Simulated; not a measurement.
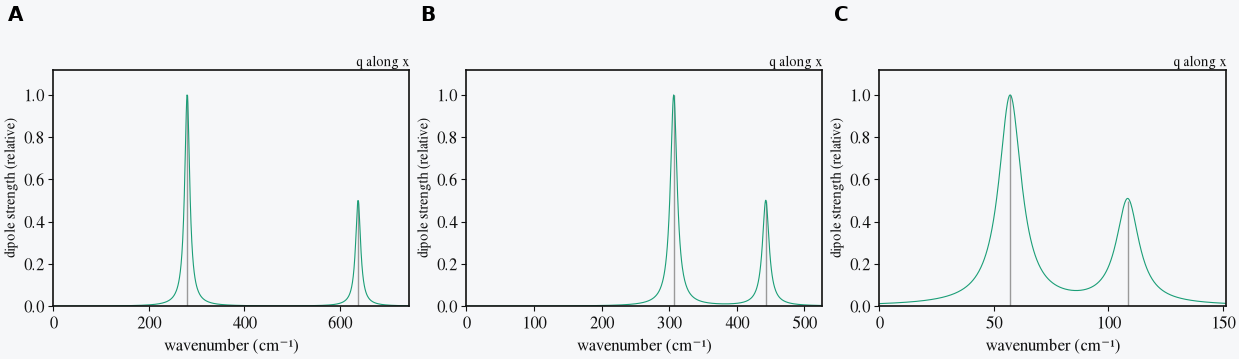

Each panel shows the polar optical modes, transverse and longitudinal, approaching the zone centre along x for one of these solids: CsH, Pm-3m (No. 221), 28.8 Å³/atom; Li₂S, Fm-3m (No. 225), 15.8 Å³/atom; TlBr, Fm-3m (No. 225), 36.9 Å³/atom.

How it was computed, with an electronic-structure code: optical phonons of an insulator on the approach to the zone centre along x, y and z with the field of polar modes, imaginary frequencies are negative; plane waves with PAW datasets. Level: PBE, no spin polarisation.

Match the panels to the solids.

Answer. A is CsH (strongest line at 280.5, highest clear line at 638.6 cm⁻¹); B is Li₂S (strongest line at 306.8, highest clear line at 442.9 cm⁻¹); C is TlBr (strongest line at 57.1, highest clear line at 108.4 cm⁻¹).

For CsH, limits of the calculation: response not fully shown to be converged on the k mesh.

Cost: 3 timed runs behind this (PBE phonon) took 26 s to 1.8 min of wall time each, on one thread of Arm Neoverse N1 (where recorded). Some hosts were shared, so the times are rough. The program was a development build.
